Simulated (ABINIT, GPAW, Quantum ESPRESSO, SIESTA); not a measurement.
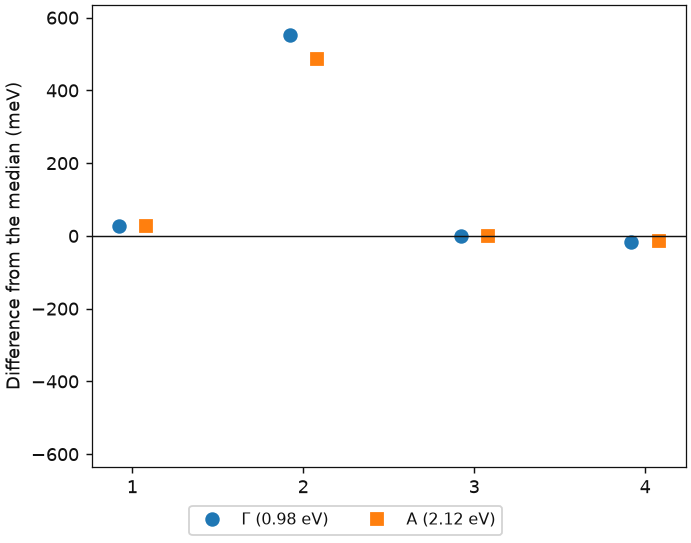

Lowest conduction level at each named k point, counted from the valence-band top at Γ, for wurtzite CuI, space group P6_3mc (No. 186), 4 atoms in the cell; a = 4.310 Å, c = 7.090 Å (hexagonal axes). Four programs ran PBEsol (no spin polarisation, no spin-orbit coupling) on the same cell and 7×7×4 k mesh. The plot shows each result less the median of the plane-wave runs, which the legend gives.

### The programs are ABINIT, GPAW, Quantum ESPRESSO and SIESTA. Which number lies farthest out, and which program is it likely to be?

Number 2, off by +552 meV at Γ; it is SIESTA (local basis). The numbers: 1 GPAW; 2 SIESTA; 3 Quantum ESPRESSO; 4 ABINIT.

The plane-wave programs (ABINIT, GPAW and Quantum ESPRESSO) agree within 44 meV at these points; their potentials differ as well, also in the shells treated as valence. SIESTA departs by up to +552 meV (at Γ).

```csv
program,kind,valence electrons,Γ (eV),A (eV)
GPAW,plane waves,36,1.011,2.144
SIESTA,local basis,52,1.535,2.604
Quantum ESPRESSO,plane waves,52,0.983,2.117
ABINIT,plane waves,52,0.967,2.104
```

Settings. PAW data sets generated in the run's folder for this functional, 600 eV cutoff, Fermi-Dirac smearing of 0.05 eV (GPAW). PseudoDojo 0.4 standard (PBEsol files), Fermi-Dirac smearing of 0.05 eV (SIESTA 5.4.2). GBRV 1.5 PBEsol, 762 eV cutoff, Fermi-Dirac smearing of 0.05 eV (Quantum ESPRESSO). PseudoDojo NC SR PBEsol v0.4.1 standard, 1252 eV cutoff, Fermi-Dirac smearing of 0.05 eV (ABINIT).

Spin-orbit coupling is left out, which matters for I. LDA, GGA and most meta-GGA functionals understate gaps. The usual form of CuI is zincblende. SIESTA: the basis of atomic orbitals isn't converged, which shifts gaps and empty levels.

Wall time with 4 atoms in the input: PBEsol single point in Quantum ESPRESSO, 90 s on 2 MPI ranks. The hosts were shared with other jobs. The version of Quantum ESPRESSO was 7.5.
